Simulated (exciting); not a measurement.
This input was run:

```xml
<input>
  <title>HfPd</title>
  <structure speciespath="./" tshift="false">
    <crystal scale="1">
      <basevect>6.246649216733 0.000000000000 0.000000000000</basevect>
      <basevect>0.000000000000 6.246649216733 0.000000000000</basevect>
      <basevect>0.000000000000 0.000000000000 6.246649216733</basevect>
    </crystal>
    <species speciesfile="Hf.xml" rmt="2.3">
      <atom coord="0.000000000000 0.000000000000 0.000000000000"/>
    </species>
    <species speciesfile="Pd.xml" rmt="2.3">
      <atom coord="0.500000000000 0.500000000000 0.500000000000"/>
    </species>
  </structure>
  <groundstate do="fromscratch" ngridk="6 6 6" rgkmax="9" gmaxvr="14" lmaxapw="10" lmaxmat="10" lmaxvr="8" xctype="GGA_PBE" stype="Fermi Dirac" swidth="0.00183747" nempty="28" ValenceRelativity="iora*" epsengy="1e-05" epspot="1e-05" maxscl="60" outputlevel="normal">
    <spin spinorb="true"/>
  </groundstate>
  <properties>
    <bandstructure>
      <plot1d>
        <path steps="80">
          <point coord="0 0 0" label="G"/>
          <point coord="0 0.5 0" label="X"/>
          <point coord="0.5 0.5 0" label="M"/>
          <point coord="0 0 0" label="G"/>
          <point coord="0.5 0.5 0.5" label="R"/>
          <point coord="0 0.5 0" label="X" breakafter="true"/>
          <point coord="0.5 0.5 0" label="M"/>
          <point coord="0.5 0.5 0.5" label="R"/>
        </path>
      </plot1d>
    </bandstructure>
    <dos nwdos="300" winddos="-0.6 0.5" inttype="tetra" ngrdos="100" nsmdos="0"/>
  </properties>
</input>
```

System: CsCl-type HfPd, space group Pm-3m (No. 221), 2 atoms in the cell.

Method: PBE, all-electron LAPW+lo, shipped species files, valence relativity iora*, spin-orbit coupling, no magnetisation, 6×6×6 k mesh, Fermi-Dirac smearing of 0.05 eV (exciting sodium).

What does the calculation give for the electronic structure? The path is Γ–X–M–Γ–R–X|M–R.

A metal: 4 spinor bands cross the Fermi level along this path (the two partners of a degenerate pair count as two). Bands cross the Fermi level on every line of the path. At Γ the nearest levels lie 3.15 eV below and 0.72 eV above the Fermi level. The density of states is about 2.2 per eV and cell at the Fermi level (mean within 0.1 eV) and changes fast nearby: within 0.3 eV it runs from 1.4 to 2.9 per eV and cell.

The k mesh is thin for a metal, so its Fermi level is uncertain by some hundredths of an eV. The cell comes from a database of computed structures, and whether it is the stable form of this composition wasn't checked. The k mesh is thin for a density of states, so fine features aren't converged. Bands are joined in order of energy, so crossings between the computed points show as kinks or gaps.

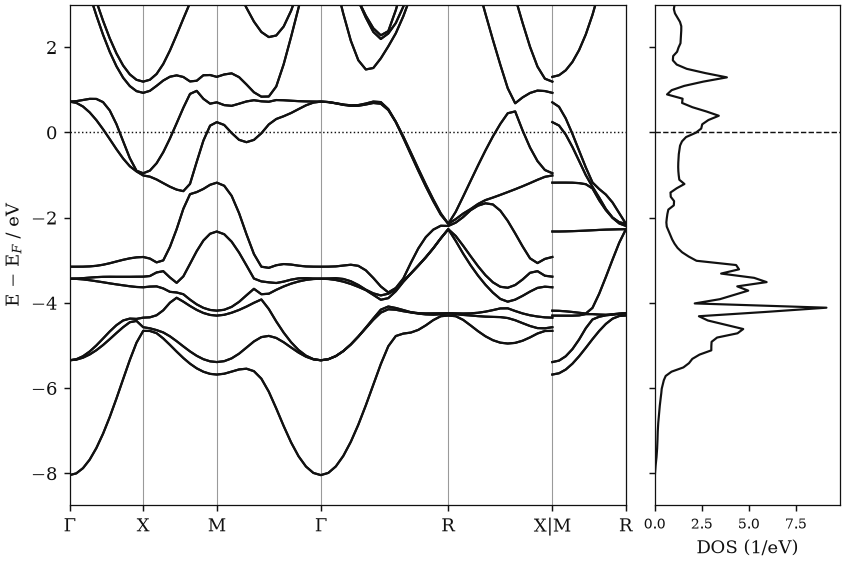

Band structure and density of states. Energies are counted from the Fermi level.

Timing: the PBE band structure with spin-orbit coupling behind this (2 atoms in its input) took 3.5 min on one thread of Arm Neoverse V1. The command was `OMP_NUM_THREADS=1 exciting_smp`. The host was shared with other jobs, which can slow a run.
